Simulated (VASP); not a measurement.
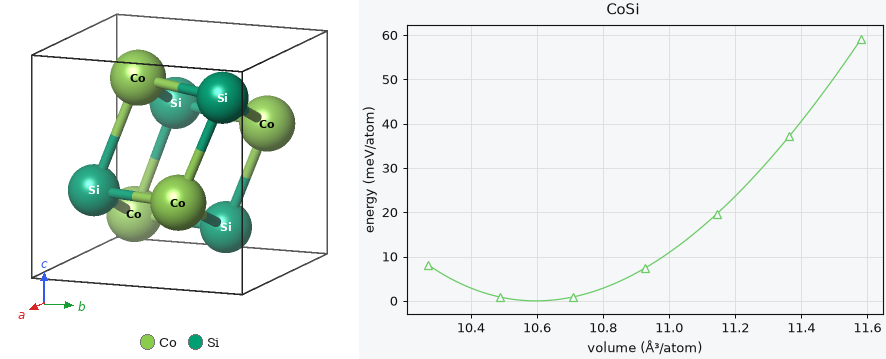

The plot gives the computed energy against volume for CoSi, space group P2_13 (No. 198). The conventional cell is drawn beside the plot.

Cell as given: a = 4.438 Å, b = 4.438 Å, c = 4.438 Å, α = 90.00°, β = 90.00°, γ = 90.00°; 8 atoms.

How it was computed, with VASP 6.6.1: plane-wave DFT, collinear spins; energies at scaled volumes of the given cell, shape and fractions fixed, counted from the fit's minimum, third-order Birch-Murnaghan fit. Level: PBEsol, collinear spin.

| setting | value |
| --- | --- |
| k mesh | 6×6×6 |
| occupations | Fermi–Dirac |
| smearing width | 0.05 eV |
| potentials | VASP PAW PBE potentials, recommended |
| wave cutoff | 520 eV |

This calculation gives: equilibrium volume 10.60 Å³/atom and bulk modulus 245 GPa.

Now Co is replaced by Ni on all its sites, which gives SiNi in the same structure. Predict the effect.

The equilibrium volume rises from 10.60 to 11.16 Å³/atom (+5.3 %) and the bulk modulus falls from 245 to 200 GPa (−18 %).

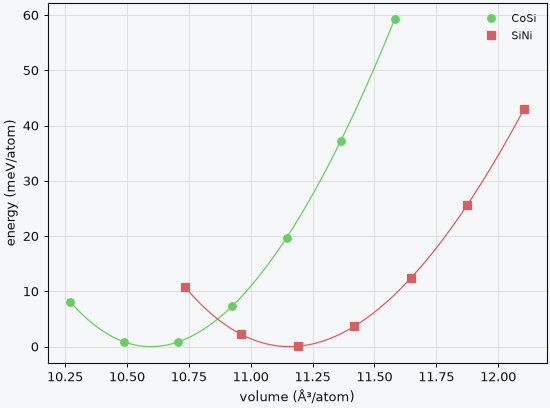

The two results together.

For both, limits of the calculation: shape and atomic fractions are frozen while scaling, which makes layered, chain and framework solids too stiff.

V0 and the bulk modulus come from third-order Birch–Murnaghan fits.

Wall times with 8 atoms in the input: PBEsol equation of state (14 runs), 32 s to 5.5 min each; PBEsol single point (2 runs), 51 to 53 s each. They ran on 2 MPI ranks of Intel Xeon 6975P-C (Granite Rapids). Launch command: `mpirun -np 2 vasp_std > vasp.out`. Each time covers all that its run computed. The hosts were shared with other jobs.
